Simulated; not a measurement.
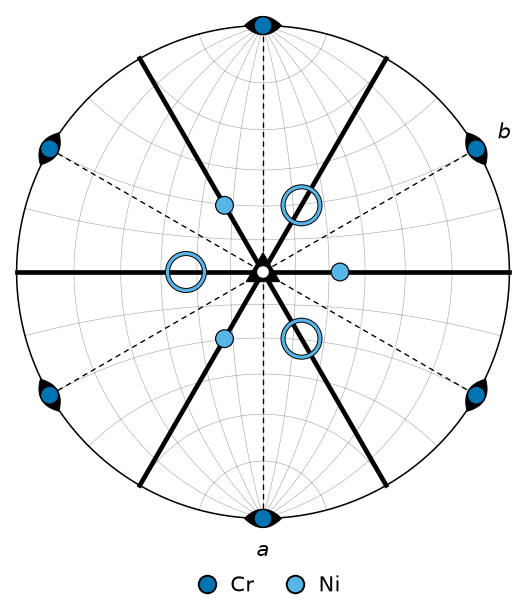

Crystal: CrNi, the input geometry of an electronic-structure calculation (not necessarily at equilibrium). Directions from one chromium atom at (0, 0, 0) to its bonded neighbours, in stereographic projection down c (filled: above the plane of the page or in it, open: below). The drawing is computed from the coordinates (standard cell, symmetry found to 0.002 Å).

Neighbours are counted up to 2.79 Å for Cr, 2.83 Å for Ni. The symmetry elements of the site are drawn in: heavy lines are mirror planes (a heavy rim: a mirror in the plane of the page); lens, triangle, square and hexagon are 2-, 3-, 4- and 6-fold axes, a lens in an open square is −4, a triangle in an open hexagon −6; thin dashed diameters join the ends of axes that lie in the page; a small open circle marks inversion.

```
CELL_PARAMETERS angstrom
2.48899 0.00000 0.00000
-1.24449 2.15552 0.00000
0.00000 0.00000 12.44341
ATOMIC_POSITIONS crystal
Cr 0.00000 0.00000 0.00000
Ni 0.66667 0.33333 0.83333
Cr 0.66667 0.33333 0.33333
Ni 0.33333 0.66667 0.16667
Cr 0.33333 0.66667 0.66667
Ni 0.00000 0.00000 0.50000
```

**How many neighbours are there, and at what angles?**

12: 6 Cr at 2.49 Å, 6 Ni at 2.52 Å. Angles between bonds: 59° (6×), 60° (18×), 90° (12×), 120° (18×), 121° (6×), 180° (6×).

**What is the site's symmetry in the crystal?**

Point group -3m (D3d), order 12: one threefold axis, three twofold axes, three mirror planes, an inversion centre. In No. 166, R-3m, hexagonal axes this is Wyckoff position 3a.

Cost: the PBEsol single point behind this (2 atoms in its input) took 15 s of wall time on one thread (processor not recorded). The program was a development build.
